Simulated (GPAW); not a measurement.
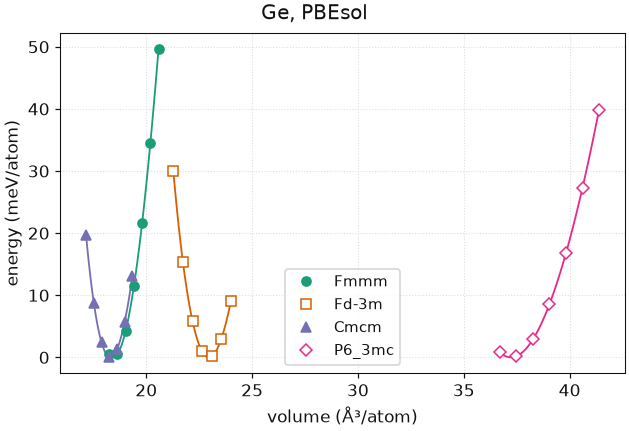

Caption: Energy against volume, with one curve for each structure, for Ge. Each energy curve has its own zero, so the curves don't rank the structures.

Settings that differ: Fmmm: k mesh 7×7×7; Fd-3m: k mesh 8×8×8; Cmcm: k mesh 10×10×6; P6_3mc: k mesh 8×8×3.

The fitted equilibrium volumes, smallest first, are Cmcm 18.305, Fmmm 18.447, Fd-3m 22.959, P6_3mc 37.228 Å³/atom. The fitted bulk moduli, smallest first, are P6_3mc 33.9, Fd-3m 67.2, Cmcm 78.1, Fmmm 79.0 GPa.

How it was computed, with GPAW 26.7.0: PAW DFT in plane waves, on a grid or in atomic orbitals, no spin polarisation; energies at scaled volumes of the given cell, shape and fractions fixed, counted from the fit's minimum, third-order Birch-Murnaghan fit. Level: PBEsol.

occupations Fermi–Dirac; smearing width 0.05 eV; potentials PAW data sets made by gpaw setup for the functional; wave cutoff 600 eV.

Caveats: the atomic fractions, and in a volume scan the shape, are frozen while scaling, which makes layered, chain and framework solids too stiff.

Time and hardware: 4 timed runs behind this (PBEsol equation of state; inputs of 2 to 4 atoms) needed 59 s to 11 min of wall time each, on one thread of various Arm Neoverse and Intel Xeon processors. The hosts were shared, so the times are rough.
